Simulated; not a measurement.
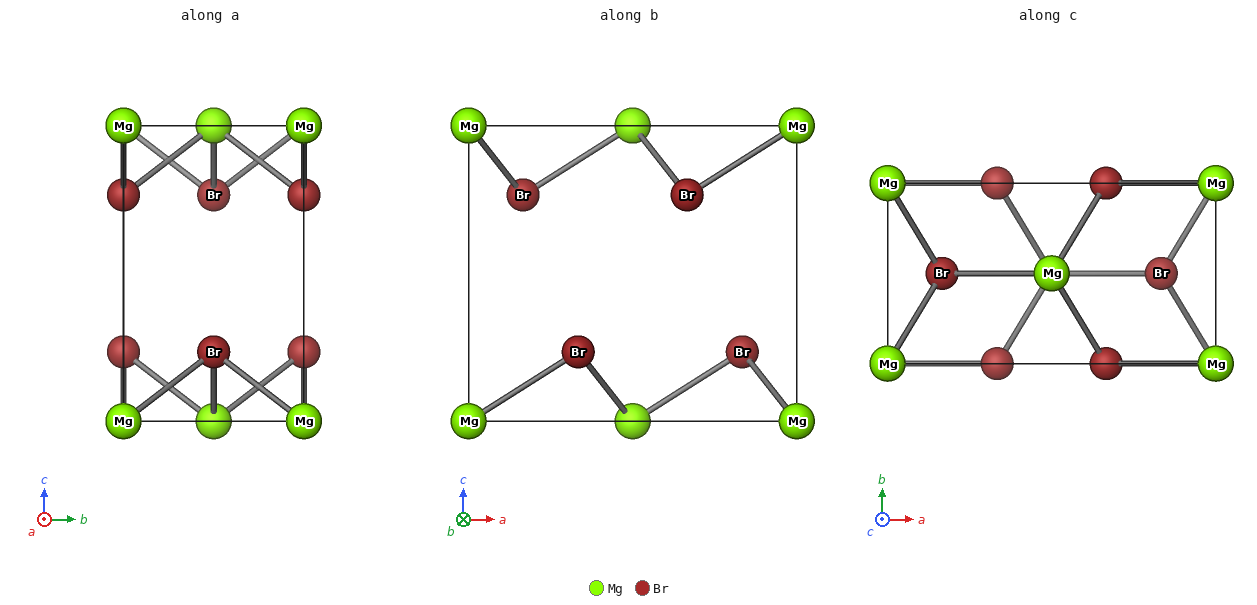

An orthographic ball-and-stick view of the structure, along the a axis, along the b axis and along the c axis. Atoms at the boundary of the conventional unit cell (the box) are drawn once for each face, edge or corner they touch.

Lattice: a = 6.960 Å, b = 3.827 Å, c = 6.270 Å, α = 90.00°, β = 90.00°, γ = 90.00°.

The composition is MgBr$_{2}$.

### Lattice type?

Base-centred monoclinic.

### Which of the 230 space groups is it?

C2/m (No. 12), with Mg on 2a and Br on 4i.

### Which atoms are bonded to Br?

Each Br has three Mg in a trigonal pyramidal arrangement at about 2.7 to 2.8 Å.

### Describe the connectivity.

The contacts within bonding distance build MgBr2 layers parallel to (001).

The structure was taken from a structure based on an entry of the Crystallography Open Database. The cell was then strained or its atoms displaced on purpose. It was run through an electronic-structure code as a DFT input.

Timing: the PBE single point behind this (3 atoms in its input) needed 4 s of wall time on 4 threads of Arm Neoverse V1, with a peak memory of 0.47 GiB. The host was shared with other jobs. The program was a development build.
